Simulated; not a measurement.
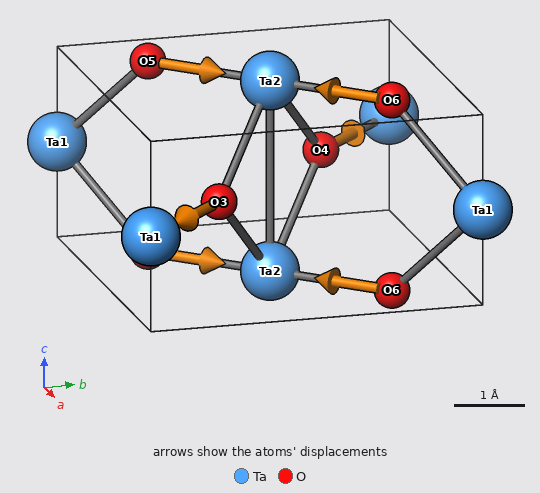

Phonons of crystalline TaO2, space group P4₂/mnm (No. 136), at the zone centre. The optical levels lie at 94, 120, 237 (×2), 266 (×2), 267, 393, 398, 453 (×2), 592, 597 (×2), 700 cm⁻¹. One mode is drawn. The orange arrows give the relative displacements of the atoms. Style: ball-and-stick. Shown: the cell of the calculation, slightly off an axis.

These are results of DFT PBEsol, scalar-relativistic, plane waves, PAW, not measurements. Set-up: plane-wave cutoff 420 eV; k-point mesh 10 × 10 × 16; occupations gaussian; smearing width 0.15 eV; no spin polarisation.

Which of these frequencies is the drawn mode's?

Answer. The level at 592 cm⁻¹. This is the A₁g mode, optical level 9 of 11, counted from below, Raman-active by symmetry. The Ta atoms stay at rest; atoms of one kind move against one another, with no net shift of their sublattice; of the bonds it mainly stretches O–Ta, some lengthening while others shorten.

Timing: the PBEsol phonon run behind this took 63 s of wall time on 2 threads of AMD EPYC 9R45 (Zen 5), with a peak memory of 1.6 GiB. The host was shared with other jobs. The program was a development build.
